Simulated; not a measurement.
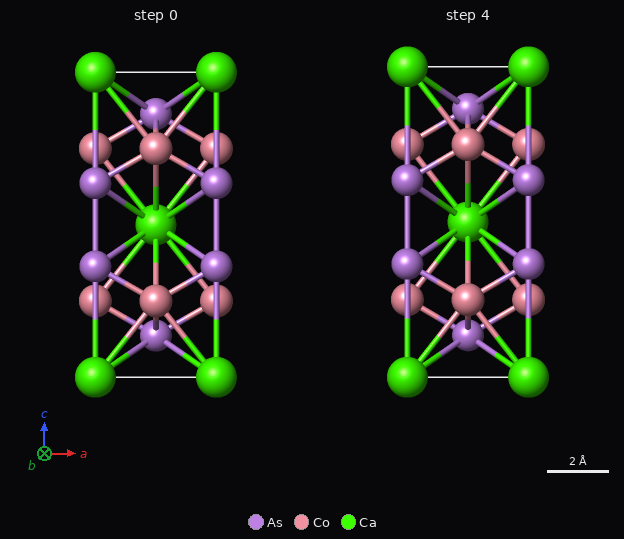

The structure of a crystal of CaCo$_{2}$As$_{2}$ (set up in I4/mmm) before (left) and after (right) a relaxation, at one scale.

The picture is a ball-and-stick view of the conventional cell (2 times the calculation's cell), seen along the b axis. Lengths and directions refer to the drawn axes.

The run lets cell and atoms move.

Computed with Kohn-Sham DFT of a periodic cell, PBE, built-in PAW.

Input
```yaml
crystal:
  lattice:
    - [-2.0043614094, 2.0043614094, 5.0470084001]
    - [2.0043614094, -2.0043614094, 5.0470084001]
    - [2.0043614094, 2.0043614094, -5.0470084001]
  atoms:
    - { symbol: As, position: [0.63651616, 0.63651616, 0.0] }
    - { symbol: As, position: [0.36348384, 0.36348384, 0.0] }
    - { symbol: Co, position: [0.25, 0.75, 0.5], spin: 2.0 }
    - { symbol: Co, position: [0.75, 0.25, 0.5], spin: 2.0 }
    - { symbol: Ca, position: [0.0, 0.0, 0.0] }
hamiltonian:
  xc: pbe
  pseudopotentials: { kind: paw }
magnetization:
  spin_polarized: true
kpoints:
  mp_grid: { grid: [7, 7, 7] }
scf:
  occupations: { method: fermi_dirac, width: 0.05 }
output:
  forces: true
  stress: true
  eigenvalues: true
relax:
  f_tol: 0.01
  max_steps: 40
  cell: { stress_tol: 0.05 }
```

Launched with:
```bash
dft run input.yaml --threads 2 --pin off --max-ram 5632MiB --backend cpu --events-out ev --progress --plain --runs-dir out
```

Question: Summarise the run.

Answer: The largest moves relative to the cell, 0.014 Å, are those of As atoms. Co and Ca stay in place. The volume changes by +2.0 %, with a = b 4.009 → 4.014 Å (+0.1 %), c 10.094 → 10.274 Å (+1.8 %). Among the contacts that change: As–Ca 3.669 → 3.748 Å, Ca–Co 3.223 → 3.259 Å, As–As 2.756 → 2.777 Å, As–Co 2.309 → 2.328 Å. The space group stays I4/mmm (No. 139). Over 3 accepted moves (4 points after the start) the energy falls by 19.7 meV per cell of the calculation. Largest force component: 0.37 eV/Å at the start, 0.001 eV/Å at the end. The pressure goes from 2.53 to 0.00 GPa. The SCF was repeated once at an unchanged geometry on a basis and grid sized afresh for the cell, which shifted the energy by 0.6 meV per cell of the calculation at most. Cost: 58 s on 2 threads of Arm Neoverse V2 (shared host), peak memory 0.55 GiB.

Limits of the set-up: only the magnetic order of this start and cell was tried (total moment 1.3 μB per cell).
